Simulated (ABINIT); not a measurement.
## Run report: MgSe, effective mass calculation (part 3 of 3)

The same run, continued: MgSe (Fm-3m, 2 atoms in the cell); Kohn-Sham DFT of a periodic cell, PBE, PseudoDojo NC SR PBE v0.4.1 standard, no spin polarisation (ABINIT 10.8.3); cutoff 1088.46 eV, 6×6×6 k-mesh, fixed occupations. The structure derives from an entry of the Crystallography Open Database.

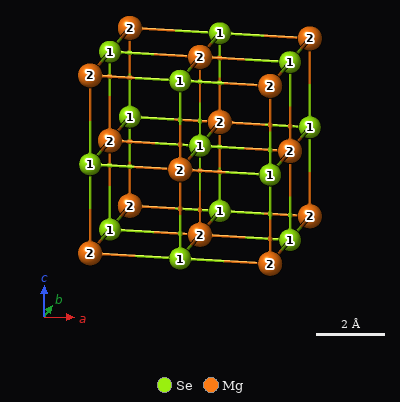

Figure 1. The input geometry (ball-and-stick view of the cell 4 times as large as that of the calculation, set on its symmetry axes, seen slightly off an axis; atoms are numbered from 1 in the order of the input).

**Input**
```
ndtset 3

pp_dirpath "./"
pseudos "Se.upf, Mg.upf"

acell 3*1.0
rprim
     0.0000000000     5.1504485527     5.1504485527
     5.1504485527     0.0000000000     5.1504485527
     5.1504485527     5.1504485527     0.0000000000
ntypat 2
znucl 34 12
natom 2
typat 1 2
xred
            1/2            1/2            1/2
            0.0            0.0            0.0

ecut 40.0

ixc 11

occopt 1

nstep 80
diemac 6.0

iomode 3
prteig 0
prtebands 0

kptopt1 1
ngkpt1 6 6 6
nshiftk1 1
shiftk1 0.0 0.0 0.0
nband1 13
tolvrs1 1.0e-14
prtden1 1
prtwf1 0

kptopt2 0
nkpt2 2
kpt2
  0.0 0.0 0.0
  1/2 1/2 0.0
istwfk2 2*1
nband2 18
getden2 1
kptopt3 0
nkpt3 2
kpt3
  0.0 0.0 0.0
  1/2 1/2 0.0
istwfk3 2*1
nband3 18
getden3 1

iscf2 -2
nbdbuf2 2
tolwfr2 1.0e-20
nstep2 200

iscf3 -3
getwfk3 2
rfelfd3 2
rfdir3 1 1 1
nqpt3 1
qpt3 0.0 0.0 0.0
tolwfr3 1.0e-20
nbdbuf3 2
nstep3 200
efmas3 1
efmas_bands3 11 13 14 14
efmas_calc_dirs3 1
efmas_n_dirs3 5
efmas_dirs3
  1 0 0
  0 1 0
  0 0 1
  1 1 0
  1 1 1
efmas_ntheta3 100
prtwf3 0
prtden3 0
prtpot3 0
```

Command:
```bash
abinit run.abi > log 2>&1
```

**Key numbers**

- outcome: converged
- space group (tolerance 0.01 Å): Fm-3m (225)
- electrons treated: 26
- free energy: −4917.7171 eV
- Fermi energy of the self-consistent step: 4.216 eV
- pressure: 1.88 GPa
- largest force (length of the vector): under 0.001 eV/Å
- hardware: 1 thread of Arm Neoverse V1, 24 GiB of memory available, shared host
- wall time: 46 s
- peak memory: 0.25 GiB
